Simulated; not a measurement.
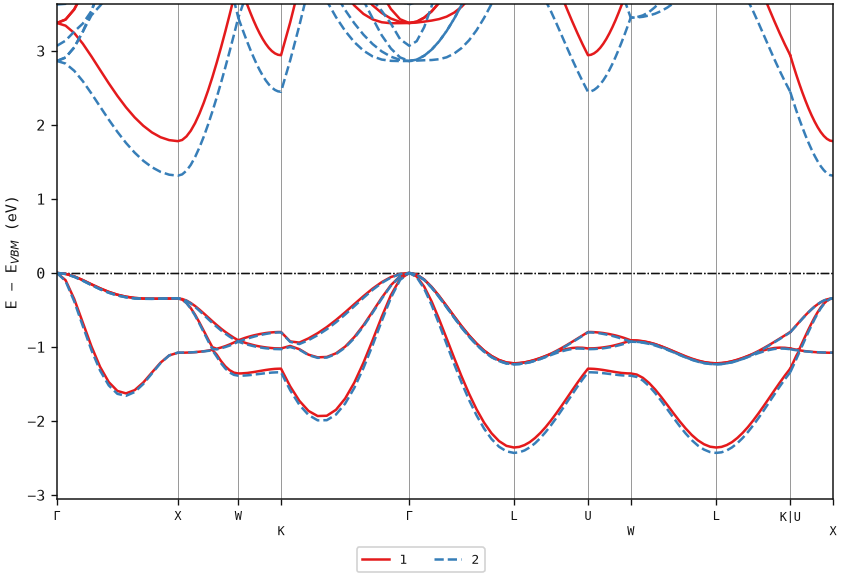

Band structures of rocksalt BaTe, space group Fm-3m (No. 225), 2 atoms in the primitive cell (cubic a = 6.820 Å), by two methods on the same cell. Each is counted from its own valence-band top.

Q: Which curve is which? The methods: r2SCAN, LDA.

A: 1 is r2SCAN; 2 is LDA. r2SCAN gives a gap of 1.78 eV along the path and LDA gives a gap of 1.31 eV along the path.

Settings. r2SCAN: built-in PAW, no spin polarisation, no spin-orbit coupling, 7×7×7 k mesh, 500 eV cutoff, Fermi-Dirac smearing of 0.05 eV. LDA: built-in PAW, no spin polarisation, no spin-orbit coupling, 7×7×7 k mesh, 420 eV cutoff, Fermi-Dirac smearing of 0.05 eV.

The cell is at 1 GPa in LDA and 4 GPa in r2SCAN. Spin-orbit coupling is left out, which matters for Ba and Te. The PAW data sets were made with another functional. LDA, GGA and most meta-GGA functionals understate gaps.

Wall times with 2 atoms in the input: r2SCAN band structure, 8.8 s on 2 threads of AMD EPYC 7R43 (Zen 3); LDA band structure, 9.8 s on one thread of Intel Xeon at 2.3 GHz. Each time covers all that its run computed. The hosts were shared with other jobs. The program was a development build.
